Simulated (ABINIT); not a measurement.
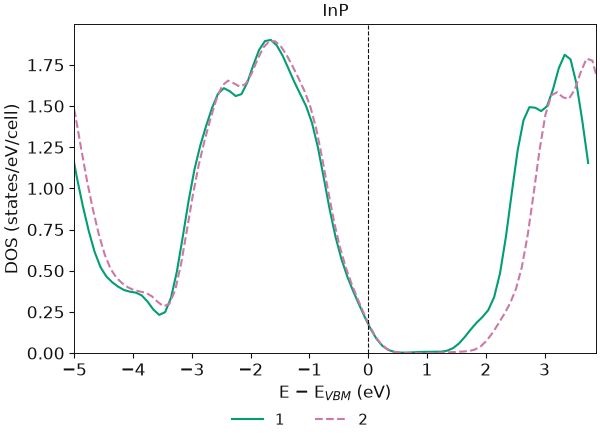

Total densities of states of zincblende InP, space group F-43m (No. 216), 2 atoms in the primitive cell (cubic a = 5.861 Å), by two methods on the same cell. The DOS curves are built from the levels of the k mesh with Gaussians 0.55 eV wide, which also blur the band edges; ripples of that width can come from the mesh. Each is counted from its own valence-band top.

**Which curve is which? The methods: TB-mBJ, HCTH407.**

1 is HCTH407; 2 is TB-mBJ. HCTH407 gives a gap of 1.02 eV and TB-mBJ gives a gap of 1.56 eV.

Settings. HCTH407: JTH PAW PBE v2.0, no spin polarisation, no spin-orbit coupling, 8×8×8 k mesh, 544 eV cutoff, Fermi-Dirac smearing of 0.05 eV (ABINIT 10.8.3 (patched build)). TB-mBJ: JTH PAW LDA v2.0, no spin polarisation, no spin-orbit coupling, 8×8×8 k mesh, 707 eV cutoff, Fermi-Dirac smearing of 0.05 eV (ABINIT 10.8.3 (patched build)).

Gaps are the smallest over all k points computed. The PAW data sets were made with another functional. Spin-orbit coupling is left out, which matters for In. LDA, GGA and most meta-GGA functionals understate gaps. TB-mBJ: the constant c of TB-mBJ comes from the pseudo density here, which moves gaps by up to 0.3 eV between sets of potentials.

Wall-clock times with 2 atoms in the input: HCTH407 band structure, 49 s on one thread of Intel Xeon Platinum 8375C (Ice Lake); TB-mBJ band structure, 8.4 min on one thread of Intel Xeon Platinum 8259CL (Skylake/Cascade Lake). Launch command: `abinit run.abi > log 2>&1`. The times give a sense of scale, and aren't a controlled comparison. The hosts were shared with other jobs.
